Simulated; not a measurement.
A series of calculations on Ru

Part 1: Vibrations

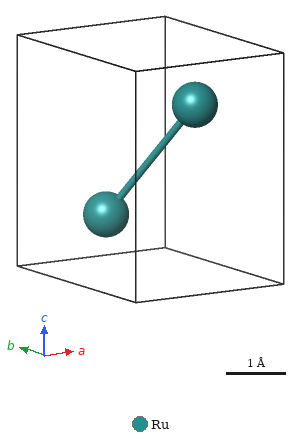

Lattice vibrations of solid Ru relaxed at 18 GPa, at the zone centre. Style: ball-and-stick. Shown: the cell of the calculation, from a free direction.

Computed with DFT PBE, scalar-relativistic, plane waves, PAW.

Input
```yaml
crystal:
  lattice:
    - [2.6739630167, 0.0, 0.0]
    - [-1.3369815084, 2.3157199012, 0.0]
    - [0.0, 0.0, 4.2303420288]
  atoms:
    - { symbol: Ru, position: [0.3333333333, 0.6666666667, 0.25] }
    - { symbol: Ru, position: [0.6666666667, 0.3333333333, 0.75] }
basis:
  ecutwfc: 420
kpoints:
  mp_grid: { grid: [18, 18, 10] }
hamiltonian:
  xc: pbe
scf:
  occupations: { method: fermi_dirac, width: 0.15 }
output:
  eigenvalues: true
phonons:
  method: dfpt
  eigenvectors: true
```

Run as
```bash
dft run input.yaml --threads 1 --pin off --max-ram 3072MiB --backend cpu --events-out ev --progress --plain --runs-dir out
```

The frequencies depend somewhat on the k-mesh and the smearing.

List the optical modes.

The calculation's cell holds 2 atoms, so there are 3 optical modes, in 2 levels. The optical modes span E₂g + B₁g. No level is unstable.

```csv
level,symmetry,frequency (cm⁻¹),activity
1,E₂g,205,Raman-active
2,B₁g,283,silent
```

The modes drawn as arrows (one member of each degenerate set):

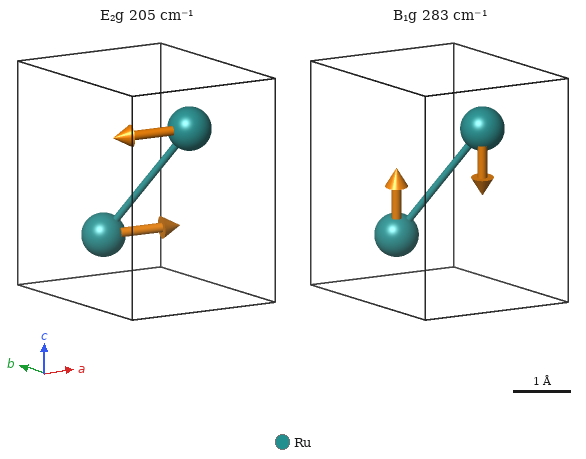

Part 2: One mode

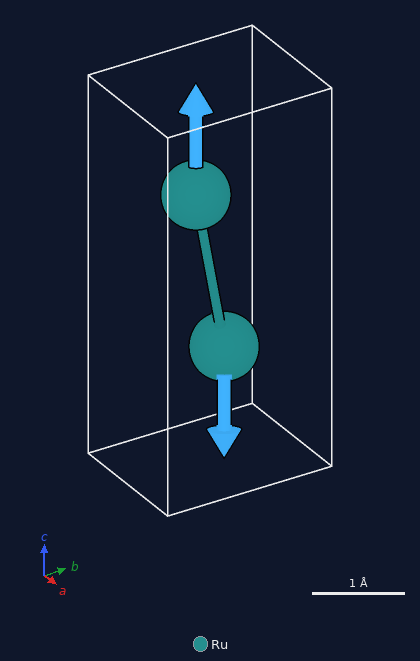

One vibrational mode of crystalline Ru at the zone centre. The blue arrows give the relative displacements of the atoms. A ball-and-stick model of the cell of the calculation, seen slightly off an axis.

These are results of an electronic-structure code, DFT PBE, scalar-relativistic, plane waves, PAW, not measurements.

Input file:
```yaml
crystal:
  lattice:
    - [2.7222232901, 0.0, 0.0]
    - [-1.3611116451, 2.357514524, 0.0]
    - [0.0, 0.0, 4.2973136336]
  atoms:
    - { symbol: Ru, position: [0.3333333333, 0.6666666667, 0.25] }
    - { symbol: Ru, position: [0.6666666667, 0.3333333333, 0.75] }
basis:
  ecutwfc: 420
kpoints:
  mp_grid: { grid: [18, 18, 10] }
hamiltonian:
  xc: pbe
scf:
  occupations: { method: fermi_dirac, width: 0.15 }
output:
  eigenvalues: true
phonons:
  method: dfpt
  eigenvectors: true
```

Command:
```bash
dft run input.yaml --threads 1 --pin off --max-ram 3072MiB --backend cpu --events-out ev --progress --plain --runs-dir out
```

The frequencies depend somewhat on the k-mesh and the smearing.

### Give the symmetry, activity and frequency of this mode.

This is the B₁g mode at 247 cm⁻¹, the highest optical level, silent by symmetry (neither infrared- nor Raman-active). All motion is along c; atoms of one kind move against one another, with no net shift of their sublattice.

Part 3: One mode

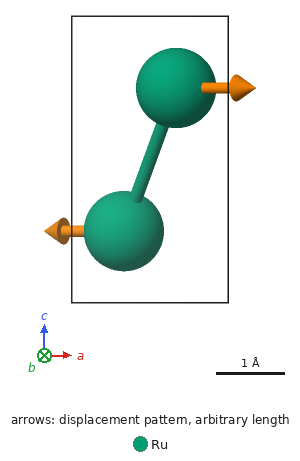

One vibrational mode of a crystal of Ru at 0.98 times its rest volume at the zone centre. The orange arrows give the relative displacements of the atoms. Style: ball-and-stick. Shown: the cell of the calculation, along the b axis.

Computed with DFT PBE, scalar-relativistic, plane waves, PAW. (plane-wave cutoff 420 eV; k-point mesh 18 × 18 × 10; occupations fermi dirac; smearing width 0.15 eV; no spin polarisation)

The frequencies depend somewhat on the k-mesh and the smearing.

Question: What mode is this, and where does it lie in the spectrum?

Answer: This is the E₂g mode (doubly degenerate; one member of the set is drawn) at 196 cm⁻¹, the lowest optical level, Raman-active by symmetry. All motion is along a; atoms of one kind move against one another, with no net shift of their sublattice.

Part 4: Softest mode

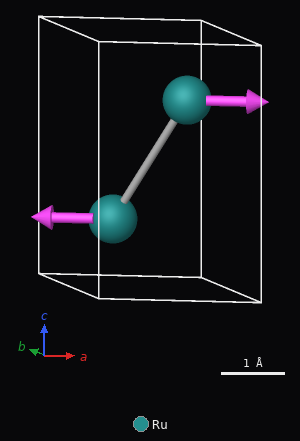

The lowest optical mode of a crystal of Ru relaxed at 35 GPa, space group P6₃/mmc (No. 194), at the zone centre. The pink arrows give the relative displacements of the atoms. The picture is a ball-and-stick view of the cell of the calculation, seen slightly off an axis.

These are results of DFT PBE, scalar-relativistic, plane waves, PAW, not measurements.

The input:
```yaml
crystal:
  lattice:
    - [2.6376255763, 0.0, 0.0]
    - [-1.3188127882, 2.2842507547, 0.0]
    - [0.0, 0.0, 4.1792259207]
  atoms:
    - { symbol: Ru, position: [0.3333333333, 0.6666666667, 0.25] }
    - { symbol: Ru, position: [0.6666666667, 0.3333333333, 0.75] }
basis:
  ecutwfc: 420
kpoints:
  mp_grid: { grid: [18, 18, 10] }
hamiltonian:
  xc: pbe
scf:
  occupations: { method: fermi_dirac, width: 0.15 }
output:
  eigenvalues: true
phonons:
  method: dfpt
  eigenvectors: true
```

Command:
```bash
dft run input.yaml --threads 1 --pin off --max-ram 3072MiB --backend cpu --events-out ev --progress --plain --runs-dir out
```

The frequencies depend somewhat on the k-mesh and the smearing.

Is the structure stable against all modes at this point?

Yes: this softest mode has a real frequency, and so have all others here. That speaks for this wave vector alone: the rest of the zone isn't judged here. This is the E₂g mode (doubly degenerate; one member of the set is drawn) at 217 cm⁻¹, the lowest optical level, Raman-active by symmetry. All motion is along a; atoms of one kind move against one another, with no net shift of their sublattice.

Part 5: Softest mode

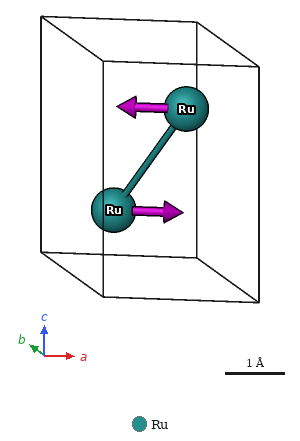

The lowest optical mode of crystalline Ru relaxed at 7 GPa, space group P6₃/mmc (No. 194), at the zone centre. The purple arrows give the relative displacements of the atoms. Style: ball-and-stick. Shown: the cell of the calculation, slightly off an axis.

Theory: DFT PBE, scalar-relativistic, plane waves, PAW.

Input
```yaml
crystal:
  lattice:
    - [2.7019029697, 0.0, 0.0]
    - [-1.3509514849, 2.3399166103, 0.0]
    - [0.0, 0.0, 4.2692465018]
  atoms:
    - { symbol: Ru, position: [0.3333333333, 0.6666666667, 0.25] }
    - { symbol: Ru, position: [0.6666666667, 0.3333333333, 0.75] }
basis:
  ecutwfc: 420
kpoints:
  mp_grid: { grid: [18, 18, 10] }
hamiltonian:
  xc: pbe
scf:
  occupations: { method: fermi_dirac, width: 0.15 }
output:
  eigenvalues: true
phonons:
  method: dfpt
  eigenvectors: true
```

Launched with:
```bash
dft run input.yaml --threads 1 --pin off --max-ram 3072MiB --backend cpu --events-out ev --progress --plain --runs-dir out
```

The frequencies depend somewhat on the k-mesh and the smearing.

**Is this crystal at a minimum with respect to the drawn distortion?**

Yes: this softest mode has a real frequency, and so have all others here. That speaks for this wave vector alone: the rest of the zone isn't judged here. This is the E₂g mode (doubly degenerate; one member of the set is drawn) at 5.89 THz, the lowest optical level, Raman-active by symmetry. All motion is along a; atoms of one kind move against one another, with no net shift of their sublattice.

Run times: 5 timed runs behind this (PBE phonon) took 23 to 28 s of wall time each (median 26 s), on one thread of AMD EPYC 9R45 (Zen 5). The hosts were shared, so the times are rough. The program was a development build.
